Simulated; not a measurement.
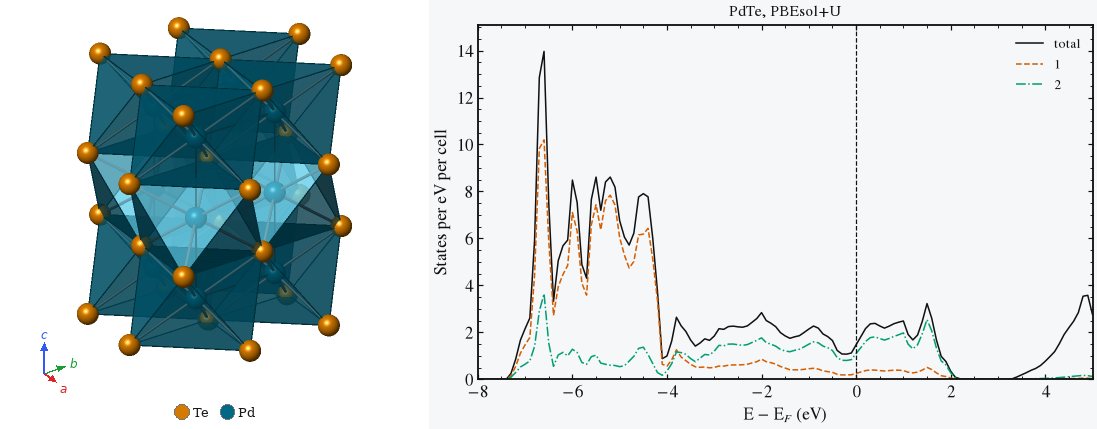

Density of states, beside the structure. Energies are counted from the Fermi level. The partial curves are projected on Löwdin-orthogonalised atomic shells; they sum to less than the total at higher energies, where shells that weren't projected contribute.

Structure: NiAs-type PdTe, space group P6_3/mmc, 4 atoms in the cell; a = 4.152 Å, c = 5.672 Å (hexagonal axes).

Computed with an electronic-structure code: PBEsol, Pd d U = 8 eV, built-in PAW, no spin polarisation, no spin-orbit coupling, 7×7×5 k mesh in the self-consistent step, 420 eV cutoff, Fermi-Dirac smearing of 0.05 eV.

Assign each number in the legend. The candidates: Pd d, Te p.

1 is Pd d; 2 is Te p.

Metal or insulator, and how many states lie at the Fermi level?

It is a metal. The density of states is about 1.5 per eV and cell at the Fermi level (mean within 0.1 eV) and changes fast nearby: within 0.3 eV it runs from 1.1 to 2.4 per eV and cell.

The density of states comes from the program's own step for it, whose mesh and broadening can differ from those of the self-consistent step. Spin-orbit coupling is left out, which matters for Te. The PAW data sets were made with another functional.

The run behind this (4 atoms in its input) took 11 s (wall time) on 2 threads of Arm Neoverse V1, with a peak memory of 0.5 GiB. Launch command: `dft run input.yaml --threads 2 --pin off --max-ram 5632MiB --backend cpu --events-out ev --progress --plain --runs-dir out`. The host was shared, and the program was a development build.
